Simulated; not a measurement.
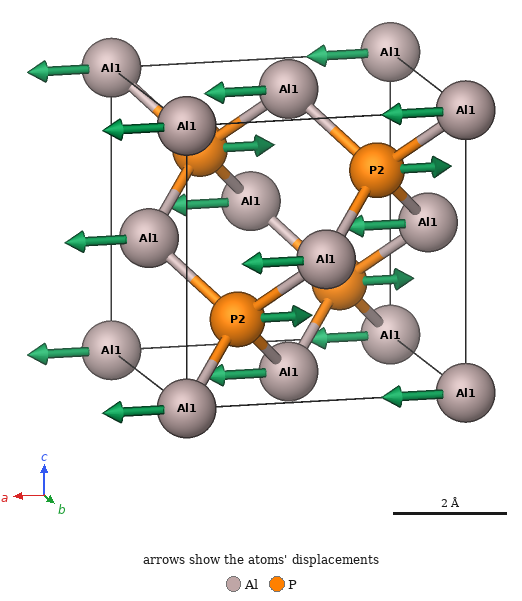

The lowest optical mode of a crystal of AlP relaxed at 25 GPa, space group F-43m (No. 216), at the zone centre. The green arrows are the displacements of the atoms (eigenvector over the root of the mass), of arbitrary overall length and sign. A ball-and-stick model of the conventional cell (4 times the calculation's cell), seen from a free direction. Lengths and directions refer to the drawn axes.

These are results of DFT PBE, scalar-relativistic, plane waves, PAW, not measurements. Settings: plane-wave cutoff 420 eV; k-point mesh 10 × 10 × 10; occupations fixed; target pressure 25 GPa; no spin polarisation.

Frequencies are those without the non-analytic (LO–TO) term.

Is this crystal at a minimum with respect to the drawn distortion?

Answer. Yes: this softest mode has a real frequency, and so have all others here. That speaks for this wave vector alone: the rest of the zone isn't judged here. This is the T₂ mode (triply degenerate; one member of the set is drawn) at 540 cm⁻¹, the only optical level, infrared- and Raman-active by symmetry. The Al sublattice moves against the P sublattice, along a; the kinetic energy is shared as Al 53 %, P 47 %. Its infrared intensity is 22 (D/Å)²/amu for the set. The value is the transverse one; the longitudinal partner lies at 590 cm⁻¹.

Time and hardware: the PBE phonon run behind this needed 18 s on one thread of Intel Xeon 6975P-C (Granite Rapids), with a peak memory of 0.54 GiB. Command: `dft run input.yaml --threads 1 --pin off --max-ram 3072MiB --backend cpu --events-out ev --progress --plain --runs-dir out`. The host was shared, and the program was a development build.
